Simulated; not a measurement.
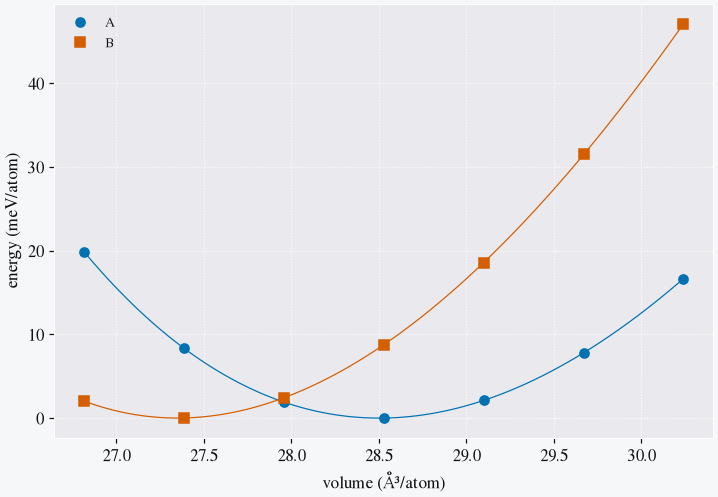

The figure compares two calculations of the energy against volume, each curve from its own zero. The first is for InAs, space group P6_3mc (No. 186).

The cell holds 4 atoms.

Method: plane-wave DFT, no spin polarisation; energies at scaled volumes of the given cell, shape and fractions fixed, counted from the fit's minimum, third-order Birch-Murnaghan fit. Level: LDA.

```tsv
setting	value
k mesh	7×7×4
occupations	Fermi–Dirac
smearing width	0.05 eV
potentials	built-in PAW
wave cutoff	420 eV
density cutoff	1680 eV
```

In the second, the level changes from LDA to r2SCAN. The second calculation uses wave cutoff 500.0 eV.

### Which of A and B is the second calculation, and what did the change do?

A. The equilibrium volume rises from 27.35 to 28.50 Å³/atom (+4.2 %) and the bulk modulus falls from 60.0 to 56.6 GPa (−5.7 %).

For both, limits of the calculation: the atomic fractions, and in a volume scan the shape, are frozen while scaling, which makes layered, chain and framework solids too stiff.

V0 and the bulk modulus come from third-order Birch–Murnaghan fits.

Wall time of the runs with 4 atoms in the input: LDA single point (7 runs), 4.9 to 6.9 s each; r2SCAN single point (7 runs), 10 to 15 s each; LDA equation of state, 40 s; r2SCAN equation of state, 87 s. They ran on one thread of Intel Xeon at 2.3 GHz. This isn't a like-for-like benchmark. The hosts were shared with other jobs. The program was a development build.
